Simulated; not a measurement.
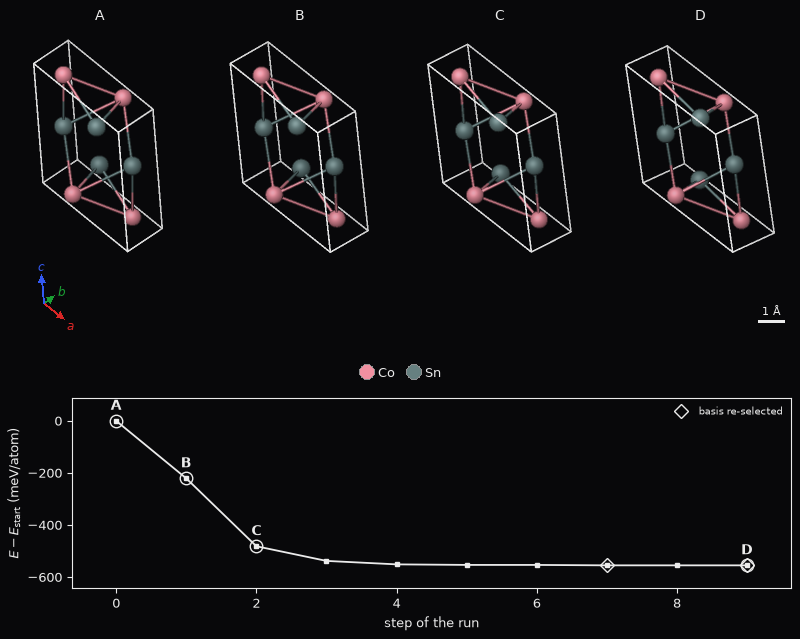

Frames of a relaxation of solid CoSn₂ (set up in I4/mcm), marked on the history of the run. The picture is a ball-and-stick view of the cell of the calculation, seen slightly off an axis.

Case: relaxed kmesh: [1, 1, 1] Gamma-centred.

Method: DFT PBEsol, scalar-relativistic, plane waves, PAW.

The input:
```yaml
crystal:
  lattice:
    - [-3.1825, 3.1825, 2.7285]
    - [3.1825, -3.1825, 2.7285]
    - [3.1825, 3.1825, -2.7285]
  atoms:
    - { symbol: Co, position: [0.25, 0.25, 0.0] }
    - { symbol: Co, position: [0.75, 0.75, 0.0] }
    - { symbol: Sn, position: [0.658, 0.158, 0.816] }
    - { symbol: Sn, position: [0.158, 0.342, 0.5] }
    - { symbol: Sn, position: [0.342, 0.842, 0.184] }
    - { symbol: Sn, position: [0.842, 0.658, 0.5] }
basis:
  ecutwfc: 420
kpoints:
  mp_grid: { grid: [1, 1, 1] }
hamiltonian:
  xc: pbesol
scf:
  occupations: { method: gaussian, width: 0.1 }
output:
  forces: true
  stress: true
  eigenvalues: true
relax:
  adjacent_minimum: "off"
  f_tol: 0.01
  max_steps: 60
  cell: { stress_tol: 0.05 }
```

Command:
```bash
dft run input.yaml --threads 1 --pin off --max-ram 2560MiB --backend cpu --events-out ev --progress --plain --runs-dir out
```

> Describe the path.

The largest moves relative to the cell, 0.52 Å, are those of Sn3, Sn4, Sn5 and Sn6. Sn3 goes along [1 1 2]. Co stays in place. The drawn cell changes as follows: a = b = c 5.263 → 5.267 Å (+0.1 %), α 105.6° → 109.0°, β 105.6° → 109.0°, γ 117.5° → 110.5°; the volume changes by +1.8 %. Near-neighbour distances that change, for instance: Sn3–Sn5 2.844 → 3.775 Å, Co1–Co2 2.729 → 3.003 Å, Co1–Sn3 2.759 → 2.648 Å. Among the angles between lasting bonds that change: Co1–Sn4–Co1 145.1° → 168.0°, Co1–Sn4–Co2 59.3° → 69.1°. The space group stays I4/mcm (No. 140). The energy falls by 555 meV per atom in 7 accepted moves (9 points after the start). The largest force component goes from 0.56 to 0.00061 eV/Å. Pressure: 2.74 GPa at the start and 0.02 GPa at the end. At 2 points the geometry stayed and the basis and grid were re-selected for the new cell (energy shift of 1.6 meV per atom at most each time). Energy changes below include the shifts from bases selected anew. From step 0 to 1: Sn atoms move most (0.09 Å), volume +2.7 %, energy −221 meV per atom. From step 1 to 2: Sn atoms move most (0.19 Å), volume −1.1 %, energy −261 meV per atom. From step 2 to 9: Sn atoms move most (0.24 Å), volume +0.2 %, energy −73.3 meV per atom.

Limits of the set-up: an element that often carries a moment was run without spin polarisation.

Timing: the PBEsol cell relaxation behind this (6 atoms in its input) took 10 s of wall time on one thread of Arm Neoverse V1, with a peak memory of 0.32 GiB. The host was shared, so the time is rough. The program was a development build.
